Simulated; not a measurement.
System: FeNi, space group P4/mmm, 2 atoms in the cell.

```yaml
crystal:
  lattice:
    - [2.53300, 0.00000, 0.00000]
    - [0.00000, 2.53300, 0.00000]
    - [0.00000, 0.00000, 3.58200]
  atoms:
    - { symbol: Fe, position: [0.00000, 0.00000, 0.00000] }
    - { symbol: Ni, position: [0.50000, 0.50000, 0.50000] }
```

Method: DFT, PBE, PAW with the program's default frozen-core files, scalar-relativistic, spin-polarised, 16×16×11 k mesh, 420 eV cutoff.

Predict the main features of the band structure. The path is Γ–X–M–Γ–Z–R–A–Z–X.

A metal: 2 spin-up and 4 spin-down bands cross the Fermi level along this path. Bands cross the Fermi level on Γ–X, X–M, M–Γ, Γ–Z, R–A, A–Z and Z–X, and not on Z–R. At X the nearest levels lie 0.73 eV below and 0.65 eV above the Fermi level.

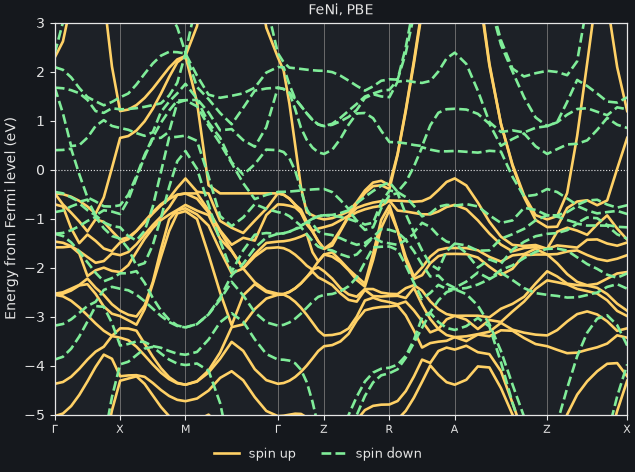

Band structure. Energies are counted from the Fermi level. The path runs straight from each named point to the next.

A run of the calculation behind this (2 atoms in its input) took 41 s of wall time on one thread (processor not recorded). The program was a development build.
